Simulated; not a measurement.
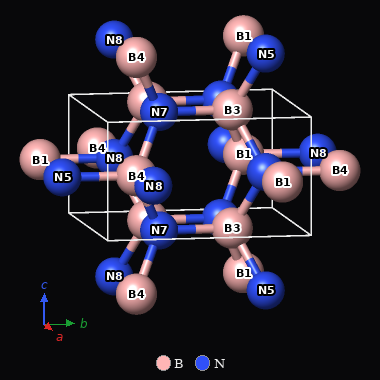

The system is BN (P4_2/mnm, No. 136; 8 atoms in the cell); the picture shows the reference structure. The energy is mapped over two homogeneous strains (x along [1 0 0], y along [0 1 0], z along [0 0 1] of the conventional cell). The first coordinate is: engineering shear strain xz; the second: normal strain along z. Nothing is relaxed (fractional coordinates fixed). The scan uses a 9 × 9 grid; 45 points were computed and 36 follow by symmetry. Points are written as (first, second). Energies are in meV/atom, from the lowest grid point. Computed with DFT PBEsol, scalar-relativistic, plane waves, PAW. Settings: cutoff 520 eV, k-mesh 6×6×10 in the order of the run's cell vectors, gaussian smearing 0.05 eV, no spin polarisation.

Its coordinates:

```yaml
crystal:
  lattice:
    - [4.39823, 0.00000, 0.00000]
    - [0.00000, 4.39823, 0.00000]
    - [0.00000, 0.00000, 2.53803]
  atoms:
    - { symbol: B, position: [0.17413, 0.82587, 0.50000] }
    - { symbol: B, position: [0.32587, 0.32587, 0.00000] }
    - { symbol: B, position: [0.67413, 0.67413, 0.00000] }
    - { symbol: B, position: [0.82587, 0.17413, 0.50000] }
    - { symbol: N, position: [0.81239, 0.81239, 0.50000] }
    - { symbol: N, position: [0.31239, 0.68761, 0.00000] }
    - { symbol: N, position: [0.68761, 0.31239, 0.00000] }
    - { symbol: N, position: [0.18761, 0.18761, 0.50000] }
```

Range: engineering shear strain xz from −14.0 to 14.0 %; normal strain along z from −11.00 to 11.00 %.

### Predict the map.

The lowest grid point is at (0.0 %, 0.00 %). No other kind of well shows on this grid. The highest grid point, (−14.0 %, −11.00 %), lies 475 meV/atom above the lowest. Round the minimum the two coordinates are nearly uncoupled. The gap on the k-mesh is 4.6 eV at the lowest point and runs from 3.8 to 4.6 eV over the map.

```csv
"normal strain along z ↓, engineering shear strain xz →",−14.0,−10.5,−7.0,−3.5,0.0,3.5,7.0,10.5,14.0
11.00,284,239,207,188,181,188,207,239,284
8.25,218,170,135,115,108,115,135,170,218
5.50,168,117,80,58,51,58,80,117,168
2.75,138,83,45,21,14,21,45,83,138
0.00,133,75,33,8,0,8,33,75,133
−2.75,157,95,51,24,15,24,51,95,157
−5.50,218,151,104,75,65,75,104,151,218
−8.25,321,249,198,167,157,167,198,249,321
−11.00,475,397,342,309,298,309,342,397,475
```

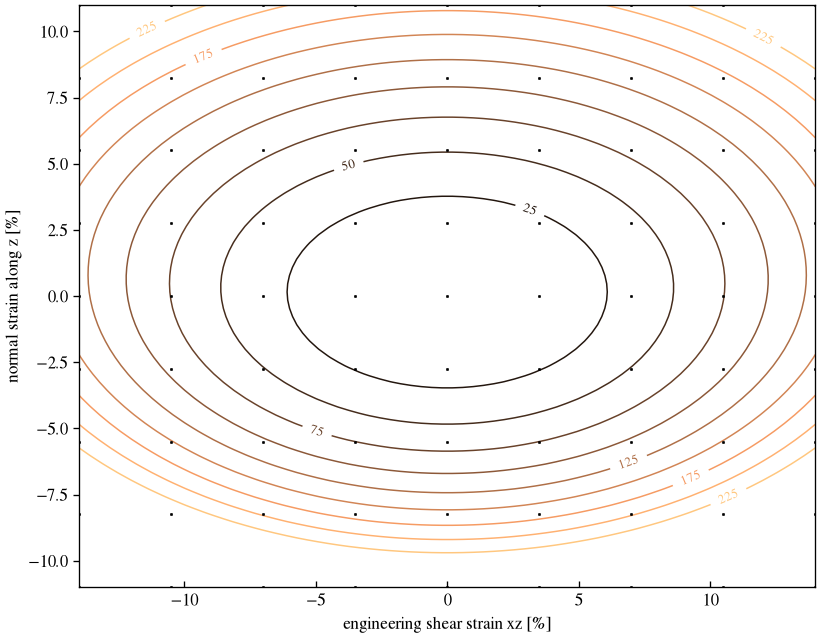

In the figure: contour lines labelled in meV/atom (none above 225), dots at the grid points. Between grid points the surface is interpolated.

Each point was launched as `dft run input.yaml --threads 2 --pin off --max-ram 4096MiB --backend cpu --events-out ev --progress --plain --runs-dir out`. Time for the 45 points that were run: 8.6 min on 2 threads of Arm Neoverse N1 (shared host).

PAW datasets: the set soft_1.
